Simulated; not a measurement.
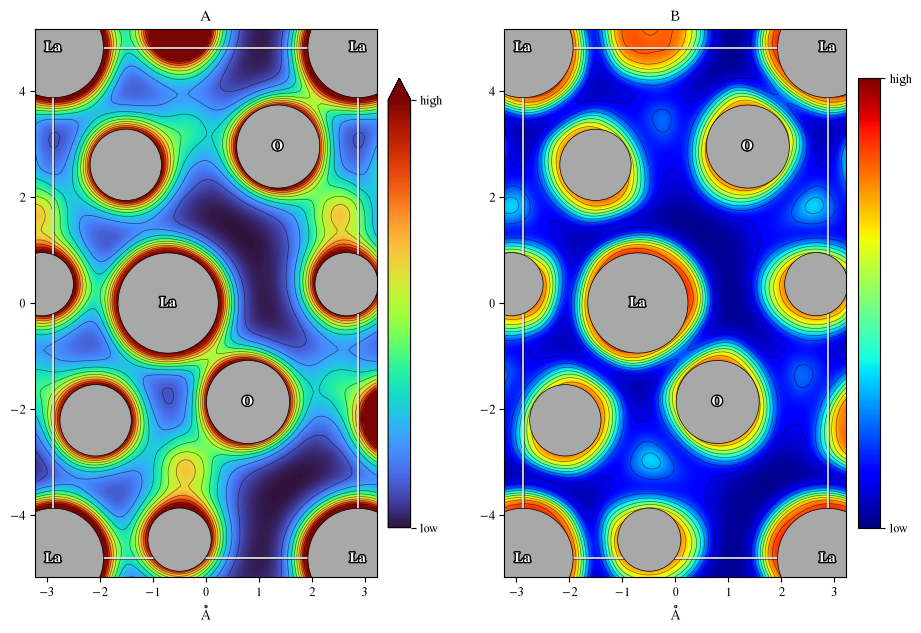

LaRhO₃: 2 fields on the (011) plane of the conventional cell, with unlabelled colour scales. Grey discs cover the atomic cores.

Space group Pnma; a cell that goes back to a database of computed crystals (as listed there, or changed since), not necessarily the ambient phase; started from the database structure prototype, which need not be the ambient phase; computed pressure about 3 GPa in this cell; computed without spin polarisation.

All numbers below come from an electronic-structure code, DFT, PBE, plane waves, PAW.

Question: Which field does each panel show? The fields are: electron localisation function and valence pseudo-density.

Answer: Panel A: valence pseudo-density. Panel B: electron localisation function.

The PBE band structure behind this (20 atoms in its input) took 14 s on one NVIDIA H100 GPU, with 2 threads of AMD EPYC 7R13 (Zen 3). The host was shared, and the program was a development build.
